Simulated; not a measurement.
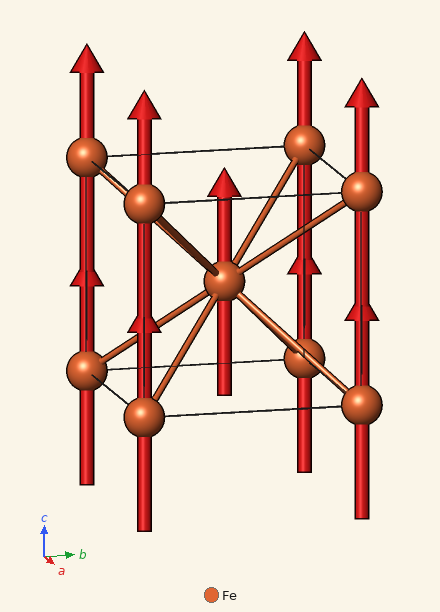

This ball-and-stick model is shown slightly off an axis. The parallelepiped is the simulation cell. Arrows are the site magnetic moments above 0.25 μB; longer means larger, and red and blue are up and down (without spin-orbit coupling the axis itself is arbitrary).

This is the state reached for Fe. Calculation details: DFT PBE, scalar-relativistic, plane waves, PAW; 420 eV cutoff, k-grid 14×14×14, Gaussian smearing of 0.1 eV, collinear spins.

### What do the arrows say about the order?

Ferromagnetic (within this cell). Site moments: 2 Fe +2.2 μB. The net spin moment of the whole cell is 4.4 μB.

The model was built from a structure listed in the Materials Project. It was relaxed with DFT PBE, scalar-relativistic, plane waves, PAW under a constraint or pressure on the cell, so some stress remains.

Run time: the PBE cell relaxation behind this (2 atoms in its input) took 62 s of wall time on one thread (processor not recorded). The program was a development build.
